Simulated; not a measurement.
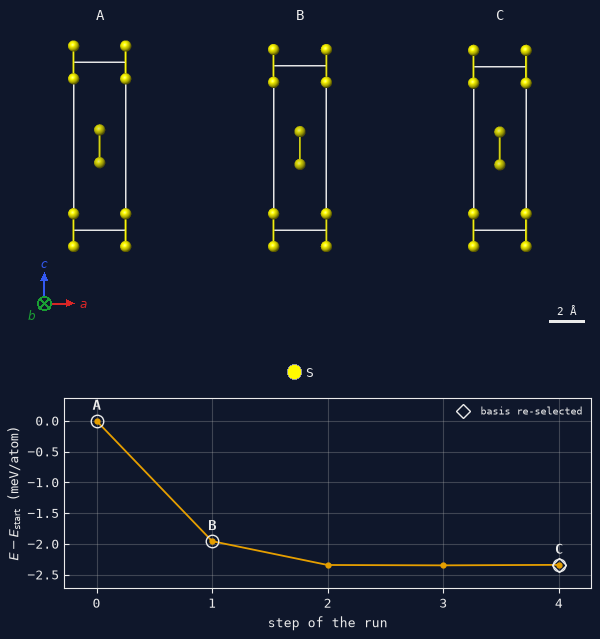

Frames of a relaxation of crystalline S (a generated structure, set up in Fmmm), marked on the history of the run. A ball-and-stick model of the cell of the calculation, seen along the b axis.

Case: Cl → S on all its sites, cell and atoms relaxed.

Method: DFT PBE+D3(BJ), scalar-relativistic, plane waves, PAW. (plane-wave cutoff 420 eV; k-point mesh 14 × 14 × 6; occupations gaussian; smearing width 0.1 eV; no spin polarisation; cell and atoms relaxed; force threshold 0.01 eV/Å; at most 60 steps)

### Describe the path.

The largest moves relative to the cell, 0.025 Å, are those of S atoms. Cell: a = b 3.006 → 3.030 Å (+0.8 %), c 9.674 → 9.424 Å (−2.6 %). Volume −1.0 %. The space group stays Fmmm (No. 69). The energy falls by 2.3 meV per atom in 3 accepted moves (4 points after the start). Largest force component: 0.023 eV/Å at the start, 0.0093 eV/Å at the end. Pressure: 0.32 GPa at the start and 0.03 GPa at the end. At 1 point the geometry stayed and the basis and grid were re-selected for the new cell (energy shift of less than 0.05 meV per atom at most each time). The run took 2.9 min on 1 thread of Arm Neoverse N1, on a shared host, peak memory 0.54 GiB. Energy changes below include the shifts from bases selected anew. From step 0 to 1: S atoms move most (0.02 Å), volume +0.4 %, energy −2.0 meV per atom. From step 1 to 4: volume −1.4 %, energy −0.4 meV per atom.

```json
{"step": "0", "E − E(0), meV/atom": "0.00", "largest force component, eV/Å": "0.0231", "pressure, GPa": "0.32", "volume, Å³/atom": "21.847", "note": ""}
{"step": "1", "E − E(0), meV/atom": "-1.95", "largest force component, eV/Å": "0.0724", "pressure, GPa": "-0.19", "volume, Å³/atom": "21.944", "note": ""}
{"step": "2", "E − E(0), meV/atom": "-2.34", "largest force component, eV/Å": "0.0211", "pressure, GPa": "0.04", "volume, Å³/atom": "21.622", "note": ""}
{"step": "3", "E − E(0), meV/atom": "-2.35", "largest force component, eV/Å": "0.0093", "pressure, GPa": "0.03", "volume, Å³/atom": "21.629", "note": ""}
{"step": "4", "E − E(0), meV/atom": "-2.34", "largest force component, eV/Å": "0.0093", "pressure, GPa": "0.03", "volume, Å³/atom": "21.629", "note": "same geometry, new basis"}
```
